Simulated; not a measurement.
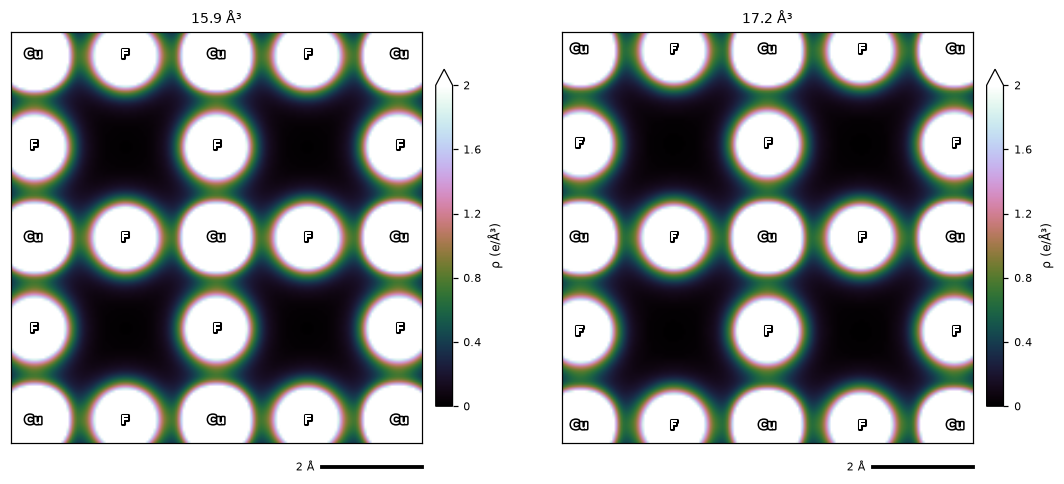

CuF₂. The valence electron density of cells scaled evenly to different volumes (given per atom above each panel), on the (001) plane of each (indices in the axes of the cell below), at one length scale and on one colour scale.

A structure from a database of computed crystals, not necessarily the ambient phase.

The calculation used Kohn-Sham DFT of a periodic cell, r2SCAN, built-in PAW.

The largest cell:

```xyz
3
Lattice="3.7718 0.0000 0.0000 0.0000 3.7718 0.0000 0.0000 0.0000 3.6312" Properties=species:S:1:pos:R:3 pbc="T T T"
Cu    0.0000    0.0000    0.0000
F     0.0000    1.8859    0.0000
F     1.8859    0.0000    0.0000
```

| volume (Å³/atom) | Cu–F contact in the plane (Å) | ρ at its midpoint (e/Å³) | pressure (GPa) | 
| --- | --- | --- | --- |
| 15.87 | 1.835 | 0.755 | 1.5 | 
| 16.88 | 1.874 | ? | ? | 
| 17.22 | 1.886 | 0.661 | −4.5 | 

> What values belong in the row with question marks?

Over the known rows ln ρ falls by 2.61 per Å of Cu–F distance (the line through the two), which gives 0.682 e/Å³ at 1.874 Å; the calculation gives 0.682 e/Å³. For the pressure, a straight line in volume between the neighbouring rows gives −3.0 GPa; the calculation gives −3.3, lower because pressure rises ever faster on compression.

Wall-clock times with 3 atoms in the input: r2SCAN single point (2 runs), 3.7 to 3.9 s each; r2SCAN band structure, 6.7 s. They ran on 2 threads of AMD EPYC 7R43 (Zen 3). Launch command: `dft run input.yaml --threads 2 --pin off --max-ram 5632MiB --backend cpu --events-out ev --progress --plain --runs-dir out`. The times give a sense of scale, and aren't a controlled comparison. The hosts were shared, and the program was a development build.
